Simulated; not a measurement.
**PbSe: density, localisation and related maps**

Input

```
crystal:
  lattice:
    - [13.219818, 0.0, 0.0]
    - [0.0, 4.456451, 0.0]
    - [0.0, 0.0, 4.415184]
  atoms:
    - { symbol: Pb, position: [0.859581, 0.75, 0.910286] }
    - { symbol: Pb, position: [0.359581, 0.75, 0.589714] }
    - { symbol: Pb, position: [0.140419, 0.25, 0.089714] }
    - { symbol: Pb, position: [0.640419, 0.25, 0.410286] }
    - { symbol: Se, position: [0.642306, 0.75, 0.951754] }
    - { symbol: Se, position: [0.142306, 0.75, 0.548246] }
    - { symbol: Se, position: [0.357694, 0.25, 0.048246] }
    - { symbol: Se, position: [0.857694, 0.25, 0.451754] }
kpoints:
  mp_grid: { grid: [3, 8, 8] }
scf:
  occupations: { method: fermi_dirac, width: 0.01 }
hamiltonian:
  xc: r2scan
  pseudopotentials: { kind: paw }
output:
  forces: true
  stress: true
  populations: true
  efg: { contact_densities: true }
  write_density: true
  write_potential: true
  elf: true
  volumetric_format: npy
```

Run with:

```sh
dft run input.yaml --threads 1 --pin off --max-ram 3072MiB --backend cpu --events-out ev --progress --plain --runs-dir out
```

Below, planes, directions and counts refer to the conventional cell (a = 13.22 Å, b = 4.46 Å, c = 4.42 Å, α = 90.00°, β = 90.00°, γ = 90.00°).

Space group Pnma; a cell that goes back to a database of computed crystals (as listed there, or changed since), not necessarily the ambient phase.

Level of theory: DFT, r2SCAN, plane-wave PAW, default files, scalar-relativistic.

Core electrons are frozen (PAW), and the valence fields are smoothed inside the atomic spheres.

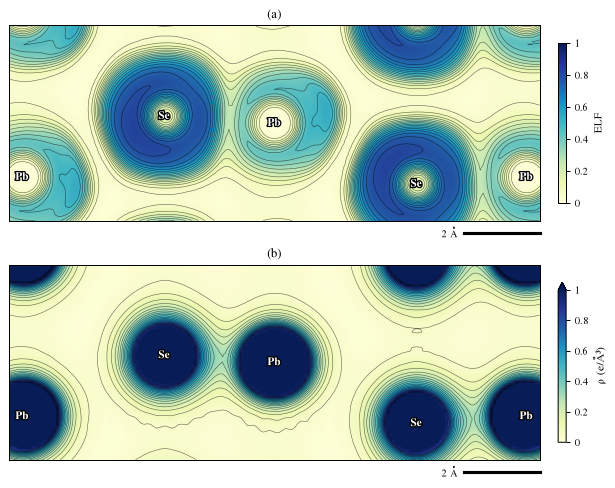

Figure 1. (a) ELF; (b) valence electron density on the (010) plane of the conventional cell.

**Describe what can be read from this map.**

The plane passes through Pb and Se nuclei.
Pb–Se (2.88 Å): ρ is about 0.31 e/Å³ halfway; the ELF is about 0.45 at the midpoint and 0.25 at its lowest between the atoms.
Between the atoms the lowest density in this plane is 0.01 e/Å³.

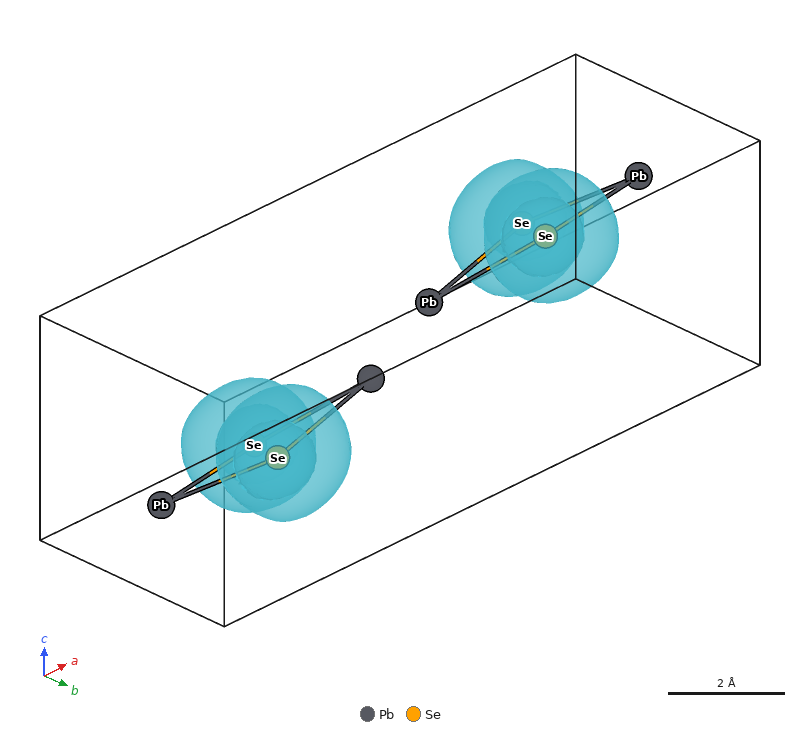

Figure 2. Isosurface of the ELF at 0.75 (cyan), seen at an oblique angle. Only the valence region is drawn (cores and ρ < 0.01 e/Å³ removed). Sticks mark near contacts.

**Identify the bonds, lone pairs and shells in this picture.**

The surface consists of four regions wrapped around Se (the valence shell of each), counted in one cell of 8 atoms. Regions shared between cells count once.


 Pb–Se (3.01 Å): the ELF is about 0.35 at the midpoint and 0.25 at its lowest between the atoms.

**Does the calculation give a band gap?**

It is gapped, with a Kohn–Sham gap of 1.5 eV at the computed k-points, an upper bound to the gap of this method.

Run time: the run behind this (8 atoms in its input) took 3.4 min of wall time on one thread of Arm Neoverse V1, with a peak memory of 1.4 GiB. The host was shared, so the time is rough. The program was a development build.
